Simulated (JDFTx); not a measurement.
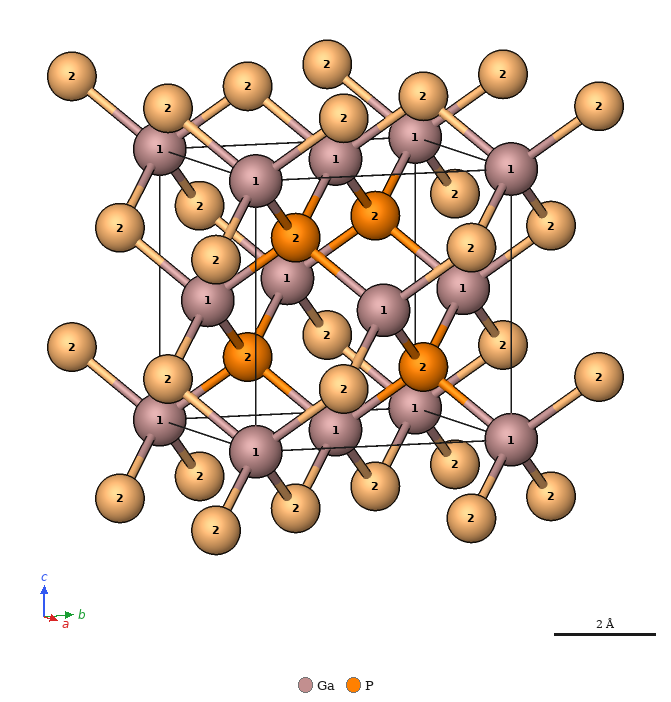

Fig. 1: The input geometry (ball-and-stick view of the cell 4 times as large as that of the calculation, set on its symmetry axes, seen slightly off an axis; neighbours outside the cell are drawn fainter; atoms are numbered from 1 in the order of the input). An atom can appear more than once, as a periodic image. Near neighbours in the periodic cell (some may lie outside the picture): Ga has 4 P at 2.36 Å; P has 4 Ga at 2.36 Å.

# GaP: band-structure run

The run: band-structure run of GaP (2 atoms in the cell). Method and program: Kohn-Sham DFT of a periodic cell, LDA, PseudoDojo-SR-LDA-0.4.1-standard, no spin polarisation (JDFTx 1.7.0 (patched build)).

The structure derives from an entry of the Crystallography Open Database.

What the program printed:
```
*************** JDFTx 1.7.0 (patched build) ***************

Input parsed successfully to the following command list (including defaults):
[... the input with its defaults ...]

---------- Initializing the Grid ----------
R =
[            0      5.14998      5.14998  ]
[      5.14998            0      5.14998  ]
[      5.14998      5.14998            0  ]
unit cell volume = 273.178
G =
[  -0.610021   0.610021   0.610021  ]
[   0.610021  -0.610021   0.610021  ]
[   0.610021   0.610021  -0.610021  ]
Minimum fftbox size, Smin = [  60  60  60  ]
Chosen fftbox size, S = [  60  60  60  ]

---------- Initializing tighter grid for wavefunction operations ----------
R =
[            0      5.14998      5.14998  ]
[      5.14998            0      5.14998  ]
[      5.14998      5.14998            0  ]
unit cell volume = 273.178
G =
[  -0.610021   0.610021   0.610021  ]
[   0.610021  -0.610021   0.610021  ]
[   0.610021   0.610021  -0.610021  ]
Minimum fftbox size, Smin = [  44  44  44  ]
Chosen fftbox size, S = [  48  48  48  ]

---------- Exchange Correlation functional ----------
Initalized Slater LDA exchange.
Initalized Perdew-Wang LDA correlation.

---------- Setting up pseudopotentials ----------
Width of ionic core gaussian charges (only for fluid interactions / plotting) set to 0

Reading pseudopotential file 'pseudo/Ga.upf':
  'Ga' pseudopotential, 'SLA  PW   NOGX NOGC' functional
  Generated using ONCVPSP code by D. R. Hamann
  13 valence electrons, 3 orbitals, 6 projectors, 1001 radial grid points, with lMax = 2
    3D    l: 2   occupation: 10.0   eigenvalue: -0.713198
    4S    l: 0   occupation:  2.0   eigenvalue: -0.337001
    4P    l: 1   occupation:  1.0   eigenvalue: -0.100440
  Core radius for overlap checks: 1.84 bohrs.

Reading pseudopotential file 'pseudo/P.upf':
  'P' pseudopotential, 'SLA  PW   NOGX NOGC' functional
  Generated using ONCVPSP code by D. R. Hamann
  5 valence electrons, 2 orbitals, 6 projectors, 1001 radial grid points, with lMax = 2
    3S    l: 0   occupation:  2.0   eigenvalue: -0.515099
    3P    l: 1   occupation:  3.0   eigenvalue: -0.205677
  Core radius for overlap checks: 1.66 bohrs.

Initialized 2 species with 2 total atoms.

Folded 50 k-points by 1x1x1 to 50 k-points.

---------- Setting up k-points, bands, fillings ----------
No reducable k-points.
Computing the number of bands and number of electrons
Calculating initial fillings.
nElectrons:  18.000000   nBands: 15   nStates: 50

----- Setting up reduced wavefunction bases (one per k-point) -----
average nbasis = 3298.780 , ideal nbasis = 3300.879

---------- Setting up ewald sum ----------
Optimum gaussian width for ewald sums = 2.339030 bohr.
Real space sum over 1331 unit cells with max indices [  5  5  5  ]
Reciprocal space sum over 2197 terms with max indices [  6  6  6  ]

---------- Allocating electronic variables ----------
Reading n from file 'run.n' ... done
Initializing wave functions:  linear combination of atomic orbitals
Note: number of bands (15) exceeds available atomic orbitals (13)

----------- Band structure minimization -------------
Minimization will be done independently for each quantum number.

---- Minimization of quantum number:     0  [ +0.0000000 +0.0000000 +0.0000000 ]  0.040000000 ----
BandDavidson: Iter:   0  Eband: +0.110324158735849
BandDavidson: Iter:   1  Eband: +0.087805110834757  dEband: -2.251905e-02
BandDavidson: Iter:   2  Eband: +0.083811694281130  dEband: -3.993417e-03
BandDavidson: Iter:   3  Eband: +0.082552547618786  dEband: -1.259147e-03
[... 710 lines of inner loops ...]
BandDavidson: Iter:  11  Eband: +0.092214758154301  dEband: -1.289493e-06
BandDavidson: Iter:  12  Eband: +0.092214171924410  dEband: -5.862299e-07
BandDavidson: Converged (dEband<1.000000e-06)
	FillingsUpdate:  mu: +0.297925502  nElectrons: 18.000000

Dumping 'bands.eigStats' ...
	eMin: -0.273398 at state 7 ( [ +0.500000 +0.000000 +0.500000 ] spin 0 )
	HOMO: +0.270468 at state 20 ( [ +0.000000 +0.000000 +0.000000 ] spin 0 )
	mu  : +0.297926
	LUMO: +0.323669 at state 6 ( [ +0.428571 +0.000000 +0.428571 ] spin 0 )
	eMax: +0.724207 at state 49 ( [ +0.500000 +0.000000 +0.500000 ] spin 0 )
	HOMO-LUMO gap: +0.053201
	Optical gap  : +0.058915 at state 20 ( [ +0.000000 +0.000000 +0.000000 ] spin 0 )
Done!
```

The run was set up as follows.

The input:
```
lattice \
    0.0000000000     2.7252500000     2.7252500000 \
    2.7252500000     0.0000000000     2.7252500000 \
    2.7252500000     2.7252500000     0.0000000000
latt-scale 1.889726124626 1.889726124626 1.889726124626
coords-type Lattice
ion Ga     0.0000000000     0.0000000000     0.0000000000 1
ion P      0.7500000000     0.7500000000     0.7500000000 1

ion-species pseudo/Ga.upf
ion-species pseudo/P.upf
elec-cutoff 40 320
elec-ex-corr lda-PW
elec-smearing Fermi 0.0018374661
elec-n-bands 15
electronic-minimize nIterations 30 energyDiffThreshold 1e-06
davidson-band-ratio 1.3
forces-output-coords Cartesian
include path.kpoints
symmetries none
fix-electron-density run.$VAR

dump-name bands.$VAR
dump End Ecomponents EigStats BandEigs Kpoints Forces
```

File path.kpoints:
```
kpoint +0.0000000000 +0.0000000000 +0.0000000000 0.020000000000
kpoint +0.0714285714 +0.0000000000 +0.0714285714 0.020000000000
kpoint +0.1428571429 +0.0000000000 +0.1428571429 0.020000000000
kpoint +0.2142857143 +0.0000000000 +0.2142857143 0.020000000000
kpoint +0.2857142857 +0.0000000000 +0.2857142857 0.020000000000
kpoint +0.3571428571 +0.0000000000 +0.3571428571 0.020000000000
kpoint +0.4285714286 +0.0000000000 +0.4285714286 0.020000000000
kpoint +0.5000000000 +0.0000000000 +0.5000000000 0.020000000000
kpoint +0.5000000000 +0.0833333333 +0.5833333333 0.020000000000
kpoint +0.5000000000 +0.1666666667 +0.6666666667 0.020000000000
kpoint +0.5000000000 +0.2500000000 +0.7500000000 0.020000000000
kpoint +0.4375000000 +0.3125000000 +0.7500000000 0.020000000000
kpoint +0.3750000000 +0.3750000000 +0.7500000000 0.020000000000
kpoint +0.3281250000 +0.3281250000 +0.6562500000 0.020000000000
kpoint +0.2812500000 +0.2812500000 +0.5625000000 0.020000000000
kpoint +0.2343750000 +0.2343750000 +0.4687500000 0.020000000000
kpoint +0.1875000000 +0.1875000000 +0.3750000000 0.020000000000
kpoint +0.1406250000 +0.1406250000 +0.2812500000 0.020000000000
kpoint +0.0937500000 +0.0937500000 +0.1875000000 0.020000000000
kpoint +0.0468750000 +0.0468750000 +0.0937500000 0.020000000000
kpoint +0.0000000000 +0.0000000000 +0.0000000000 0.020000000000
kpoint +0.0833333333 +0.0833333333 +0.0833333333 0.020000000000
kpoint +0.1666666667 +0.1666666667 +0.1666666667 0.020000000000
kpoint +0.2500000000 +0.2500000000 +0.2500000000 0.020000000000
kpoint +0.3333333333 +0.3333333333 +0.3333333333 0.020000000000
kpoint +0.4166666667 +0.4166666667 +0.4166666667 0.020000000000
kpoint +0.5000000000 +0.5000000000 +0.5000000000 0.020000000000
kpoint +0.5250000000 +0.4500000000 +0.5250000000 0.020000000000
kpoint +0.5500000000 +0.4000000000 +0.5500000000 0.020000000000
kpoint +0.5750000000 +0.3500000000 +0.5750000000 0.020000000000
kpoint +0.6000000000 +0.3000000000 +0.6000000000 0.020000000000
kpoint +0.6250000000 +0.2500000000 +0.6250000000 0.020000000000
kpoint +0.5625000000 +0.2500000000 +0.6875000000 0.020000000000
kpoint +0.5000000000 +0.2500000000 +0.7500000000 0.020000000000
kpoint +0.5000000000 +0.2916666667 +0.7083333333 0.020000000000
kpoint +0.5000000000 +0.3333333333 +0.6666666667 0.020000000000
kpoint +0.5000000000 +0.3750000000 +0.6250000000 0.020000000000
kpoint +0.5000000000 +0.4166666667 +0.5833333333 0.020000000000
kpoint +0.5000000000 +0.4583333333 +0.5416666667 0.020000000000
kpoint +0.5000000000 +0.5000000000 +0.5000000000 0.020000000000
kpoint +0.4791666667 +0.4791666667 +0.5416666667 0.020000000000
kpoint +0.4583333333 +0.4583333333 +0.5833333333 0.020000000000
kpoint +0.4375000000 +0.4375000000 +0.6250000000 0.020000000000
kpoint +0.4166666667 +0.4166666667 +0.6666666667 0.020000000000
kpoint +0.3958333333 +0.3958333333 +0.7083333333 0.020000000000
kpoint +0.3750000000 +0.3750000000 +0.7500000000 0.020000000000
kpoint +0.6250000000 +0.2500000000 +0.6250000000 0.020000000000
kpoint +0.5833333333 +0.1666666667 +0.5833333333 0.020000000000
kpoint +0.5416666667 +0.0833333333 +0.5416666667 0.020000000000
kpoint +0.5000000000 +0.0000000000 +0.5000000000 0.020000000000
```

Launched with:
```bash
jdftx -c 1 -i bands.in -o bands.out
```

Results in brief:

| quantity | value |
| --- | --- |
| outcome | converged |
| space group (tolerance 0.01 Å) | F-43m (216) |
| electrons treated | 18 |
| gap on the band path | 1.45 eV |
| hardware | 1 thread of Intel Xeon (Granite Rapids), 32 GiB of memory available, shared host |
| wall time | 23 s |
| peak memory | 0.09 GiB |
